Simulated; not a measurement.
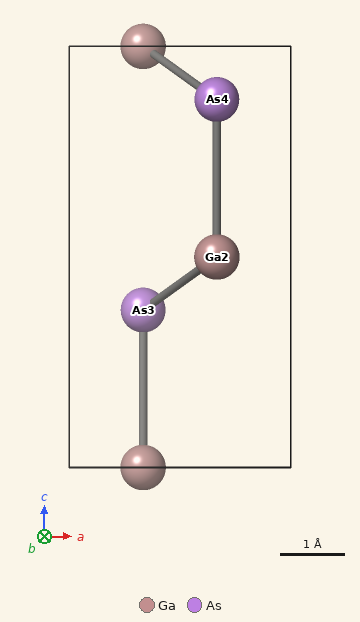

Fig. 1: The structure as given in the input (ball-and-stick view of the cell of the calculation, along the b axis; atoms are numbered from 1 in the order of the input). Near neighbours in the crystal (not all of them lie inside the picture): Ga has 4 As at 2.45 to 2.46 Å; As has 4 Ga at 2.45 to 2.46 Å.

**Mending a single-point calculation on GaAs**

System: GaAs (P6₃mc, 4 atoms in the cell).
Method of the first run: DFT PBE, scalar-relativistic, plane waves, PAW.

The structure derives from a Materials Project entry. Text and figures count atoms from 1; the logs count them from 0 in places.

**Input file, the first run**
```yaml
crystal:
  lattice:
    - [3.9935904432, 0.0, 0.0]
    - [-1.9967952216, 3.4585507761, 0.0]
    - [0.0, 0.0, 6.58610919]
  atoms:
    - { symbol: Ga, position: [0.3333333333, 0.6666666667, 0.9999841] }
    - { symbol: Ga, position: [0.6666666667, 0.3333333333, 0.4999841] }
    - { symbol: As, position: [0.3333333333, 0.6666666667, 0.3740159] }
    - { symbol: As, position: [0.6666666667, 0.3333333333, 0.8740159] }
basis: {}
kpoints:
  mp_grid: { grid: [3, 3, 2] }
hamiltonian:
  xc: pbe
scf:
  occupations: { method: fermi_dirac, width: "300 K" }
  n_extra_bands: 0
  mixing: { beta: 0.13 }
  initial_density: { chi_scale: 0, normalization: atom }
  convergence: { dr2_threshold: "1e-3 eV" }
  max_iter: 55
output:
  forces: true
  stress: true
  eigenvalues: true
```

Launched with:
```bash
dft run input.yaml --threads 1 --pin off --max-ram 1331MiB --backend cpu --events-out ev --progress --plain --runs-dir out
```

Hardware: 1 CPU thread, shared host.

**Output (the first run)**
```
Error: inconsistent input (scf.n_extra_bands, scf.occupations.method): n_bands = 28 leaves no empty band above the 28 bands per channel that the deck's 56 electrons occupy, and the occupations search for the Fermi level (a smearing at a finite width, or tetrahedra): a level found among occupied bands alone can fill a metal as an insulator; raise scf.n_extra_bands until at least 29 bands are solved (omitted, it auto-derives to 34) (see scf.n_extra_bands in the input reference)
```

**What should be changed in this input?**

The program refused the input: “inconsistent input (scf.n_extra_bands, scf.occupations.method): n_bands = 28 leaves no empty band above the 28 bands per channel that the deck's 56 electrons occupy, and the occupations search for the Fermi level (a smearing at a finite width, or tetrahedra): a level found among occupied bands alone can fill a metal as an insulator …” The k-point mesh is coarse (a preliminary or cheap run), so energies and forces are approximate.

A run of the same system that converges differs from this input as follows (lines with − go, lines with + come):
```diff
-  n_extra_bands: 0
```

**Output, shortened to warnings, some set-up lines, iterations and results (the second run)**
```
Warning: scf.convergence.dr2_threshold = 1e-3 eV is looser than this run's default, which is 1e-7 eV or tighter. The error in the forces grows as the threshold's square root, so leave the key out unless less accurate forces are enough
Warning: output.stress: scf.convergence.dr2_threshold = 1e-3 eV is looser than the 4e-10 eV advised for a printed stress (1e-10 eV for each atom of the cell: 4). What an SCF threshold leaves in a stress goes as its square root, and in the free energy as the threshold itself, and one threshold admits the most on a small cell: of the crystals measured, under no hybrid functional and no lock of the …
Basis set: ecut = 420 eV, 1763 PW (Γ), exchange–correlation on 54×54×90 points (8 copies of the dense FFT grid, shifted against one another)
Symmetry: 12 space group operations
k-points: 6 of 18
Initial density: superposition of atomic densities (neutral atoms: chi_scale 0, normalization atom)
[...]
SCF iter   1: F=—  HF=-17279.401420 eV  |F-HF|=—  |Δ(HF+E_count)|=         —  Δρ=3.90e-2  dr2=1.56e0  ethr=3.10e-3  ⟨swp⟩=6.2  Hψ=750  notcnv=0
SCF iter   2: F=—  HF=-17279.294829 eV  |F-HF|=—  |Δ(HF+E_count)|=   1.07e-1  Δρ=3.47e-2  dr2=1.19e0  ethr=2.79e-3  ⟨swp⟩=1.0  Hψ=252  notcnv=0
SCF iter   3: F=—  HF=-17279.054753 eV  |F-HF|=—  |Δ(HF+E_count)|=   2.40e-1  Δρ=7.04e-3  dr2=5.27e-2  ethr=2.12e-3  ⟨swp⟩=2.0  Hψ=267  notcnv=0
SCF iter   4: F=—  HF=-17279.052368 eV  |F-HF|=—  |Δ(HF+E_count)|=   2.39e-3  Δρ=2.79e-3  dr2=9.49e-3  ethr=9.42e-5  ⟨swp⟩=2.5  Hψ=358  notcnv=0  defer=7
SCF iter   5: F=—  HF=-17279.057693 eV  |F-HF|=—  |Δ(HF+E_count)|=   5.33e-3  Δρ=6.54e-4  dr2=6.08e-4  ethr=1.69e-5  ⟨swp⟩=2.0  Hψ=274  notcnv=0  defer=7
SCF iter   6: F=—  HF=-17279.058790 eV  |F-HF|=—  |Δ(HF+E_count)|=   1.10e-3  Δρ=2.54e-4  dr2=6.92e-5  ethr=1.09e-6  ⟨swp⟩=8.7  Hψ=969  notcnv=0
SCF iter   7: F=-17279.058862 eV  HF=-17279.058832 eV  |F-HF|=2.96e-5  |Δ(HF+E_count)|=   4.20e-5  Δρ=1.52e-4  dr2=1.51e-5  ethr=1.24e-7  ⟨swp⟩=4.0  Hψ=858  notcnv=0
SCF 1 converged in 7 iterations: F = -17279.058862 eV  dr2 = 1.51e-5
SCF converged after 7 iterations
Free energy (F): -17279.058862 eV
Harris-Foulkes:  -17279.058832 eV  (|F-HF|=2.96e-5)
Internal energy: -17279.058850 eV  (E = F + TS)
E sigma→0 (E₀):  -17279.058856 eV
Entropy (-TS):   -0.000012 eV (-0.003 meV/atom)
Fermi energy:    8.486131 eV
--- Per-component energies (eV) ---
  E_band       = -624.449458
  E_kinetic    = 439.912052
  E_local      = -7869.701201  (includes V_loc(G=0)·N_el)
  E_nonlocal   = -490.236250
  E_hartree    = 3966.262005
  E_xc         = -296.527751
  E_vxc        = -274.560664  (∫ρ·V_xc dr)
  E_paw        = -7650.620763  (= ΣΔE_a)
  E_vpaw       = -362.517616  (= ΣTr[D̂ρ^β])
  E_aug_tail   = -0.000242  (compensation charges beyond the density's cutoff)
  E_ewald      = -5378.146699
  E_smearing   = -0.000012  (= −TS)
  E_closure    = -0.000000  (closes the sum)
  Σ components = -17279.058862   (vs F -17279.058862, Δ=0.00e0)
--- Forces (eV/Å), atoms counted from 1 ---
  atom   1  Ga    -0.00000000    -0.00000000     0.05922047
  atom   2  Ga    -0.00000000     0.00000000     0.05922047
  atom   3  As     0.00000000    -0.00000000    -0.05926522
  atom   4  As     0.00000000     0.00000000    -0.05926522
  max |Σ_I F_I| component: 8.95e-5 eV/Å
--- Stress (GPa, compression-positive) ---
        4.351620      -0.000000       0.000000
        0.000000       4.351620       0.000000
        0.000000       0.000000       1.306523
  P = ⅓ Tr σ = 3.3366 GPa (33.366 kbar)
```

**The two runs side by side**

| quantity | the first run | the second run |
| --- | --- | --- |
| outcome | refused | converged |
| free energy per atom (eV) | – | −4319.7647 |
| gap on the mesh (eV) | – | 0.45 |
| pressure (GPa) | – | 3.34 |
| volume per atom (Å³) | – | 22.74 |
| largest force (eV/Å) | – | 0.059 |
| SCF iterations | – | 7 |
| irreducible k-points | – | 6 |
| plane waves at Γ | – | 1763 |

Notes on the second run: Notes on the run: the SCF threshold is loose for the printed forces; the SCF threshold is looser than advised for the printed stress.
